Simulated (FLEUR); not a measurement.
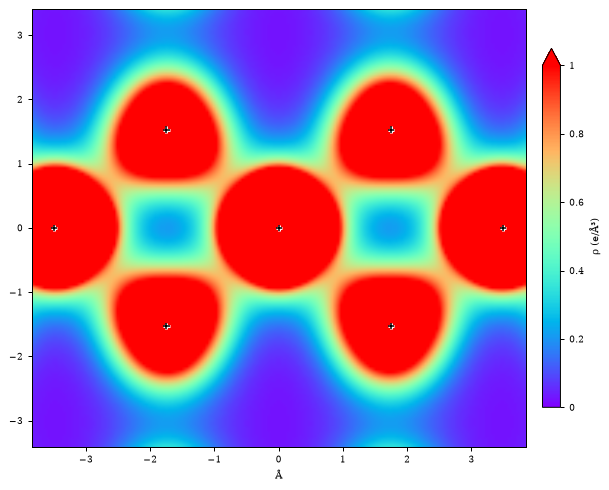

The electron density on a plane through atoms (crosses mark nuclei in the plane).

Method: FLEUR MaX-R8.1 (later development tree), Kohn-Sham DFT of a periodic cell, LDA, all-electron.

Candidates:
A. CdI$_{2}$, a = 4.24 Å, b = 4.24 Å, c = 6.86 Å, α = 90.00°, β = 90.00°, γ = 120.00°. Space group P-3m1.
B. PtS, a = 3.49 Å, b = 3.49 Å, c = 6.12 Å, α = 90.00°, β = 90.00°, γ = 90.00°. Space group P4₂/mmc; a cell that goes back to a database of computed crystals (as listed there, or changed since), not necessarily the ambient phase.
C. BaBrF, a = 4.51 Å, b = 4.51 Å, c = 7.44 Å, α = 90.00°, β = 90.00°, γ = 90.00°. Space group P4/nmm.

Question: Which candidate gave the map?

Answer: Candidate B: PtS on the (010) plane of the conventional cell, which holds Pt and S. Pt–S (2.32 Å): ρ is about 0.74 e/Å³ halfway.

Run times: 3 timed runs behind this (LDA band structure; inputs of 3 to 6 atoms) took 45 s to 9 min of wall time each, on 4 MPI ranks of Arm Neoverse V1 or Arm Neoverse V2. The hosts were shared with other jobs.
